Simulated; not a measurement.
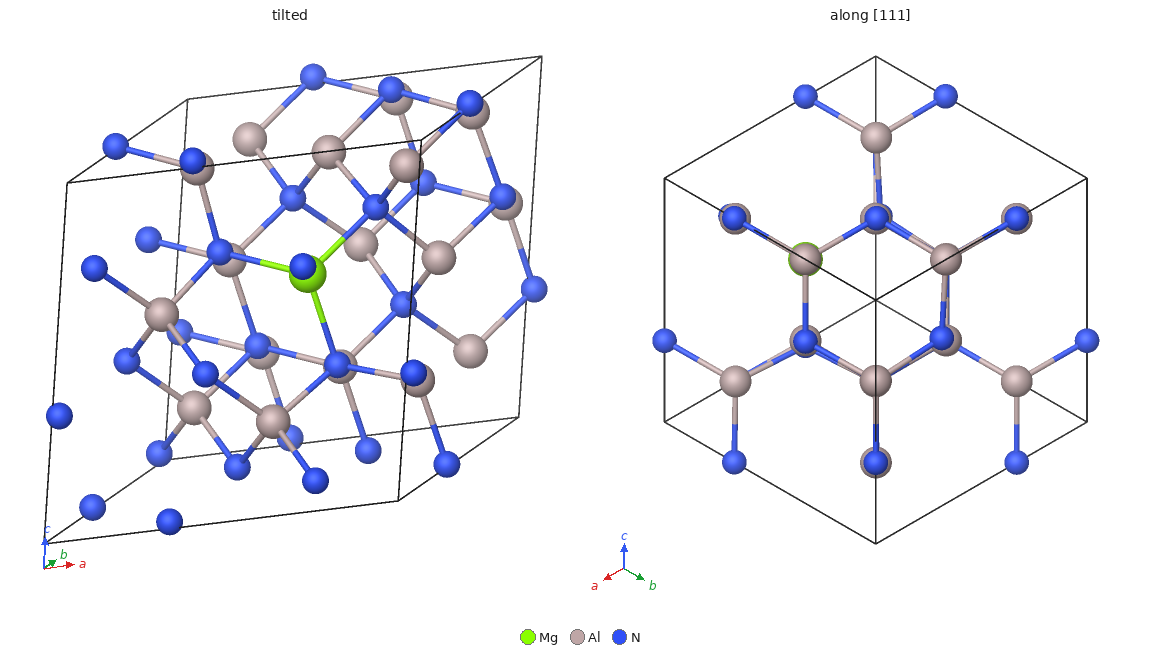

The crystal in a ball-and-stick representation, seen slightly off an axis and along [111]. The parallelepiped is the simulation cell. Cell: a = 7.388 Å, b = 7.388 Å, c = 7.388 Å, α = 78.93°, β = 78.93°, γ = 78.93°.

Caption:

- The solid is MgAl17N18.
- It belongs to space group R3m (No. 160) and has a rhombohedral (trigonal R) lattice.
- In the cell are 1 Mg, 17 Al, 18 N, which makes 1 formula unit.
- Mg is coordinated by four N in a tetrahedral arrangement at about 2.0 Å. Around each Al lie four N in a tetrahedral arrangement at about 1.9 Å.
- By contacts within bonding range, the coordination numbers are N 4.
- The bonds build a three-dimensional framework.

The model was built from a structure listed in the Materials Project, repeated into a supercell with a point defect put in. The atoms were relaxed in a fixed cell with the program, DFT PBE, scalar-relativistic, plane waves, PAW.

The PBE relaxation behind this (36 atoms in its input) needed 21 s of wall time on 4 threads of virtual AMD Turin (Zen 5), with a peak memory of 1.1 GiB. The host was shared, so the time is rough. The program was a development build.
